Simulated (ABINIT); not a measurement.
# Single-point calculation of MgO

System: MgO (2 atoms in the cell).
Method: Kohn-Sham DFT of a periodic cell, PBE, JTH PAW PBE v2.0, no spin polarisation (ABINIT 10.8.3).

The structure derives from a Materials Project entry. The geometry was changed: uniaxial strain of -2 %.

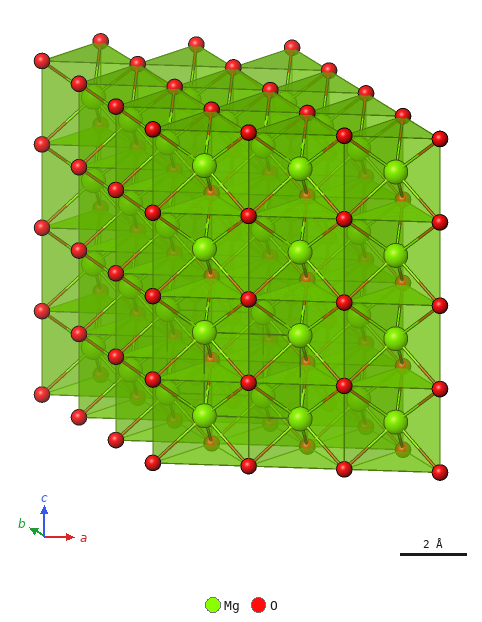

*The input geometry (polyhedral view of the cell of the calculation, repeated 2 × 3 × 3, seen slightly off an axis; polyhedra are completed across the faces of the cell).*

Key numbers:

```tsv
quantity	value
outcome	converged
space group (tolerance 0.01 Å)	P-6m2 (187)
electrons treated	16
free energy	−2171.9852 eV
Fermi energy	7.177 eV
gap on the k-point mesh	3.04 eV
pressure	3.51 GPa
largest force (length of the vector)	under 0.001 eV/Å
hardware	1 thread of Arm Neoverse V2, 24 GiB of memory available, shared host
wall time	16 s
peak memory	0.1 GiB
```

The input:
```
# Pseudopotentials
pp_dirpath "./"
pseudos "Mg.GGA_PBE-JTH.xml, O.GGA_PBE-JTH.xml"

# Structure
acell 3*1.0 Angstrom
rprim
     2.9380209034     0.0000000000     0.0000000000
    -1.4690104517     2.5444007392     0.0000000000
     0.0000000000     0.0000000000     2.6260864000
ntypat 2
znucl 12 8
natom 2
typat 1 2
xred
     0.0000000000     0.0000000000     0.0000000000
     0.3333333333     0.6666666667     0.5000000000
chkprim 0
chksymtnons 0
tolsym 1.0e-6

# Plane-wave basis
ecut 23.0
pawecutdg 45.0
pawxcdev 0

# k points
kptopt 1
ngkpt 10 10 10
nshiftk 1
shiftk 0.0 0.0 0.0

# Exchange and correlation
ixc 11

# Bands and occupations
nband 12
occopt 3
tsmear 0.00183747

# SCF cycle
nstep 100
tolvrs 1.0e-9

# Output
iomode 3
prtwf 0
prtden 0
prteig 0
prtebands 0
```

Launched with:
```bash
abinit run.abi > log 2>&1
```

What the program printed:
```
.Version 10.8.3 of ABINIT
 Symmetries : space group P-6 m 2 (#187); Bravais hP (primitive hexag.)
================================================================================
 Values of the parameters that define the memory need of the present run
     intxc =       0    ionmov =       0      iscf =      17    lmnmax =       8
     lnmax =       4     mgfft =      24  mpssoang =       2    mqgrid =    3001
     natom =       2  nloc_mem =       2    nspden =       1   nspinor =       1
    nsppol =       1      nsym =      12    n1xccc =       1    ntypat =       2
    occopt =       3   xclevel =       2
       mpw =         716          nfft =       13824          nkpt =          84
 PAW method is used; the additional fine FFT grid is defined by:
   mgfftf=        36    nfftf =     38880
================================================================================
================================================================================

--------------------------------------------------------------------------------
------------- Echo of variables that govern the present computation ------------
--------------------------------------------------------------------------------
 -outvars: echo values of preprocessed input variables --------
            acell      1.8897261259E+00  1.8897261259E+00  1.8897261259E+00 Bohr
              amu      2.43050000E+01  1.59994000E+01
          chkprim           0
      chksymtnons           0
             ecut      2.30000000E+01 Hartree
                       outvar_i_n : Printing only first  50 k-points.
              ixc          11
                       outvar_i_n : Printing only first  50 k-points.
         kptrlatt       10    0    0      0   10    0      0    0   10
          kptrlen      4.96258408E+01
            natom           2
            nband          12
            ngfft          24      24      24
          ngfftdg          36      36      30
             nkpt          84
            nstep         100
             nsym          12
           ntypat           2
                       prtocc : prtvol=0, do not print more k-points.
           occopt           3
        pawecutdg      4.50000000E+01 Hartree
         pawxcdev           0
           prtden           0
        prtebands           0
           prteig           0
            prtwf           0
            rprim      2.9380209034E+00  0.0000000000E+00  0.0000000000E+00
                      -1.4690104517E+00  2.5444007392E+00  0.0000000000E+00
                       0.0000000000E+00  0.0000000000E+00  2.6260864000E+00
          spgroup         187
           tolsym      1.00000000E-06
           tolvrs      1.00000000E-09
           tsmear      1.83747000E-03 Hartree
            typat      1  2
           useylm           1
                       outvars : Printing only first  50 k-points.
           xangst      0.0000000000E+00  0.0000000000E+00  0.0000000000E+00
                      -2.8936619686E-16  1.6962671595E+00  1.3130432000E+00
            xcart      0.0000000000E+00  0.0000000000E+00  0.0000000000E+00
                      -5.4682286217E-16  3.2054803678E+00  2.4812920395E+00
             xred      0.0000000000E+00  0.0000000000E+00  0.0000000000E+00
                       3.3333333333E-01  6.6666666667E-01  5.0000000000E-01
            znucl       12.00000    8.00000

================================================================================

 chkinp: Checking input parameters for consistency.

================================================================================
== DATASET  1 ==================================================================

--- !DatasetInfo
iteration_state: {dtset: 1, }
dimensions: {natom: 2, nkpt: 84, mband: 12, nsppol: 1, nspinor: 1, nspden: 1, mpw: 716, }
cutoff_energies: {ecut:  23.0, pawecutdg:  45.0, }
electrons: {nelect:   1.60000000E+01, charge:   0.00000000E+00, occopt:   3.00000000E+00, tsmear:   1.83747000E-03, }
meta: {optdriver: 0, ionmov: 0, optcell: 0, iscf: 17, paral_kgb: 0, }
...

 Exchange-correlation functional for the present dataset will be:
  GGA: Perdew-Burke-Ernzerhof functional - ixc=11
  J.P.Perdew, K.Burke, M.Ernzerhof, PRL 77, 3865 (1996)

 Real(R)+Recip(G) space primitive vectors, cartesian coordinates (Bohr,Bohr^-1):
 R(1)=  5.5520549  0.0000000  0.0000000  G(1)=  0.1801135  0.1039886  0.0000000
 R(2)= -2.7760274  4.8082206  0.0000000  G(2)=  0.0000000  0.2079771  0.0000000
 R(3)=  0.0000000  0.0000000  4.9625841  G(3)=  0.0000000  0.0000000  0.2015079
 Unit cell volume ucvol=  1.3247868E+02 bohr^3
 Angles (23,13,12)=  9.00000000E+01  9.00000000E+01  1.20000000E+02 degrees

 Coarse grid specifications (used for wave-functions):

 getcut: wavevector=  0.0000  0.0000  0.0000  ngfft=  24  24  24
         ecut(hartree)=     23.000   => boxcut(ratio)=   2.00230

 Fine grid specifications (used for densities):

 getcut: wavevector=  0.0000  0.0000  0.0000  ngfft=  36  36  30
         ecut(hartree)=     45.000   => boxcut(ratio)=   2.00190

--- Pseudopotential description ------------------------------------------------
- pspini: atom type   1  psp file is ./Mg.GGA_PBE-JTH.xml
 Pseudopotential format is: paw10
 basis_size (lnmax)=  4 (lmn_size=  8), orbitals=   0   0   1   1
 Spheres core radius: rc_sph= 1.90157919
 Shapefunction is SIN type: shapef(r)=[sin(pi*r/rshp)/(pi*r/rshp)]**2
 Radius for shape functions =  1.70710089
 Compensation charge density is not taken into account in XC energy/potential

- pspini: atom type   2  psp file is ./O.GGA_PBE-JTH.xml
 Pseudopotential format is: paw10
 basis_size (lnmax)=  4 (lmn_size=  8), orbitals=   0   0   1   1
 Spheres core radius: rc_sph= 1.41465230
 Shapefunction is SIN type: shapef(r)=[sin(pi*r/rshp)/(pi*r/rshp)]**2
 Radius for shape functions =  1.20231231
 Compensation charge density is not taken into account in XC energy/potential

   2.59069307E+02                                ecore*ucvol(ha*bohr**3)
--------------------------------------------------------------------------------

================================================================================

--- !BeginCycle
iteration_state: {dtset: 1, }
solver: {iscf: 17, nstep: 100, nline: 4, wfoptalg: 10, }
tolerances: {tolvrs: 1.00E-09, }
...

     iter   Etot(hartree)      deltaE(h)  residm     nres2
 ETOT  1  -77.977861634587    -7.798E+01 1.412E+01 1.089E+01
 ETOT  2  -79.831428800863    -1.854E+00 2.297E-02 2.961E+00
 ETOT  3  -79.819746184120     1.168E-02 2.467E-02 8.084E-01
 ETOT  4  -79.818885854779     8.603E-04 9.842E-03 3.931E-02
 ETOT  5  -79.818970542770    -8.469E-05 4.769E-03 5.889E-03
 ETOT  6  -79.818990465100    -1.992E-05 6.265E-04 1.617E-03
 ETOT  7  -79.818983823948     6.641E-06 1.868E-04 5.540E-05
 ETOT  8  -79.818984105547    -2.816E-07 1.677E-04 3.343E-05
 ETOT  9  -79.818984072940     3.261E-08 7.109E-05 6.445E-07
 ETOT 10  -79.818984072100     8.394E-10 8.926E-05 1.212E-07
 ETOT 11  -79.818984072056     4.449E-11 2.638E-05 4.254E-09
 ETOT 12  -79.818984072053     3.268E-12 4.434E-05 6.142E-10

 At SCF step   12       nres2   =  6.14E-10 < tolvrs=  1.00E-09 =>converged.

 Cartesian components of stress tensor (hartree/bohr^3)
  sigma(1 1)=  1.50864182E-05  sigma(3 2)=  0.00000000E+00
  sigma(2 2)=  1.50864181E-05  sigma(3 1)=  0.00000000E+00
  sigma(3 3)= -3.88094933E-04  sigma(2 1)=  0.00000000E+00

--- !ResultsGS
iteration_state: {dtset: 1, }
comment   : Summary of ground state results
lattice_vectors:
- [  5.5520549,   0.0000000,   0.0000000, ]
- [ -2.7760274,   4.8082206,   0.0000000, ]
- [  0.0000000,   0.0000000,   4.9625841, ]
lattice_lengths: [   5.55205,    5.55205,    4.96258, ]
lattice_angles: [ 90.000,  90.000, 120.000, ] # degrees, (23, 13, 12)
lattice_volume:   1.3247868E+02
convergence: {deltae:  3.268E-12, res2:  6.142E-10, residm:  4.434E-05, diffor: null, }
etotal    :  -7.98189841E+01
entropy   :   0.00000000E+00
fermie    :   2.63757037E-01
cartesian_stress_tensor: # hartree/bohr^3
- [  1.50864182E-05,   0.00000000E+00,   0.00000000E+00, ]
- [  0.00000000E+00,   1.50864181E-05,   0.00000000E+00, ]
- [  0.00000000E+00,   0.00000000E+00,  -3.88094933E-04, ]
pressure_GPa:   3.5101E+00
xred      :
- [  0.0000E+00,   0.0000E+00,   0.0000E+00, Mg]
- [  3.3333E-01,   6.6667E-01,   5.0000E-01,  O]
cartesian_forces: # hartree/bohr
- [ -7.27472609E-29,   1.40002169E-29,  -0.00000000E+00, ]
- [  7.27472609E-29,  -1.40002169E-29,  -0.00000000E+00, ]
force_length_stats: {min:   7.40821844E-29, max:   7.40821844E-29, mean:   7.40821844E-29, }
...

 Integrated electronic density in atomic spheres:
 ------------------------------------------------
 Atom  Sphere_radius  Integrated_density
    1        1.90158          8.27058557
    2        1.41465          4.58997158

================================================================================

 ----iterations are completed or convergence reached----

 Mean square residual over all n,k,spin=   76.886E-09; max=  44.337E-06
 reduced coordinates (array xred) for    2 atoms
       0.000000000000      0.000000000000      0.000000000000
       0.333333333333      0.666666666667      0.500000000000
 rms dE/dt=  3.2978E-28; max dE/dt=  5.3853E-28; dE/dt below (all hartree)
    1       0.000000000000     -0.000000000000      0.000000000000
    2      -0.000000000000      0.000000000000      0.000000000000

 cartesian coordinates (angstrom) at end:
    1      0.00000000000000     0.00000000000000     0.00000000000000
    2     -0.00000000000000     1.69626715946667     1.31304320000000

 cartesian forces (hartree/bohr) at end:
    1     -0.00000000000000     0.00000000000000    -0.00000000000000
    2      0.00000000000000    -0.00000000000000    -0.00000000000000
 frms,max,avg= 4.2771369E-29 7.2747261E-29   0.000E+00  0.000E+00  0.000E+00 h/b

 cartesian forces (eV/Angstrom) at end:
    1     -0.00000000000000     0.00000000000000    -0.00000000000000
    2      0.00000000000000    -0.00000000000000    -0.00000000000000
 frms,max,avg= 2.1993922E-27 3.7408146E-27   0.000E+00  0.000E+00  0.000E+00 e/A
 length scales=  1.889726125908  1.889726125908  1.889726125908 bohr
              =  1.000000000000  1.000000000000  1.000000000000 angstroms
 Fermi (or HOMO) energy (hartree) =   0.26376   Average Vxc (hartree)=  -0.38764
 Eigenvalues (hartree) for nkpt=  84  k points:
 kpt#   1, nband= 12, wtk=  0.00100, kpt=  0.0000  0.0000  0.0000 (reduced coord)
  -2.48394   -1.26133   -1.26133   -1.25933   -0.43700    0.18113    0.18113    0.19974
   0.32466    0.65092    0.77632    0.77632
      occupation numbers for kpt#   1
   2.00000    2.00000    2.00000    2.00000    2.00000    2.00000    2.00000    2.00000
   0.00000    0.00000    0.00000    0.00000
 prteigrs : prtvol=0 or 1, do not print more k-points.

--- !EnergyTerms
iteration_state     : {dtset: 1, }
comment             : Components of total free energy in Hartree
kinetic             :  1.12611400120556E+01
hartree             :  1.52489097789850E+01
xc                  : -4.25870964378465E+00
Ewald energy        : -4.63019912725681E+01
psp_core            :  1.95555464970610E+00
local_psp           : -4.96674190596733E+01
PAW spherical_terms : -8.05646842182646E+00
internal            : -7.98189839571058E+01
'-kT*entropy'       : -9.23154996850509E-16
total_energy        : -7.98189839571058E+01
total_energy_eV     : -2.17198520221857E+03
...

--- !EnergyTermsDC
iteration_state     : {dtset: 1, }
comment             : '"Double-counting" decomposition of free energy'
band_energy         : -1.25739049284569E+01
Ewald energy        : -4.63019912725681E+01
psp_core            :  1.95555464970610E+00
xc_dc               : -1.39774047283486E+01
PAW spherical_terms : -8.92123779238490E+00
internal            : -7.98189840720525E+01
'-kT*entropy'       : -9.23154996850509E-16
total_energy_dc     : -7.98189840720525E+01
total_energy_dc_eV  : -2.17198520534643E+03
...

--- !EnergyTermsWithPAWCore
iteration_state     : {dtset: 1, }
comment             : 'Components of total free energy, including PAW core contributions'
Total energy        : -2.75690586115876E+02
Total energy DC     : -2.75690586230823E+02
Total energy (eV)   : -7.50192302318000E+03
Total energy DC (eV): -7.50192302630786E+03
...

 Cartesian components of stress tensor (hartree/bohr^3)
  sigma(1 1)=  1.50864182E-05  sigma(3 2)=  0.00000000E+00
  sigma(2 2)=  1.50864181E-05  sigma(3 1)=  0.00000000E+00
  sigma(3 3)= -3.88094933E-04  sigma(2 1)=  0.00000000E+00

-Cartesian components of stress tensor (GPa)         [Pressure=  3.5101E+00 GPa]
- sigma(1 1)=  4.43857746E-01  sigma(3 2)=  0.00000000E+00
- sigma(2 2)=  4.43857744E-01  sigma(3 1)=  0.00000000E+00
- sigma(3 3)= -1.14181471E+01  sigma(2 1)=  0.00000000E+00

== END DATASET(S) ==============================================================
================================================================================

 -outvars: echo values of variables after computation  --------
            acell      1.8897261259E+00  1.8897261259E+00  1.8897261259E+00 Bohr
           etotal     -7.9818984072E+01
            fcart     -7.2747260913E-29  1.4000216890E-29 -0.0000000000E+00
                       7.2747260913E-29 -1.4000216890E-29 -0.0000000000E+00
            rprim      2.9380209034E+00  0.0000000000E+00  0.0000000000E+00
                      -1.4690104517E+00  2.5444007392E+00  0.0000000000E+00
                       0.0000000000E+00  0.0000000000E+00  2.6260864000E+00
           strten      1.5086418157E-05  1.5086418088E-05 -3.8809493318E-04
                       0.0000000000E+00  0.0000000000E+00  0.0000000000E+00
           xangst      0.0000000000E+00  0.0000000000E+00  0.0000000000E+00
                      -2.8936619686E-16  1.6962671595E+00  1.3130432000E+00
             xred      0.0000000000E+00  0.0000000000E+00  0.0000000000E+00
                       3.3333333333E-01  6.6666666667E-01  5.0000000000E-01
 Calculation completed.
```
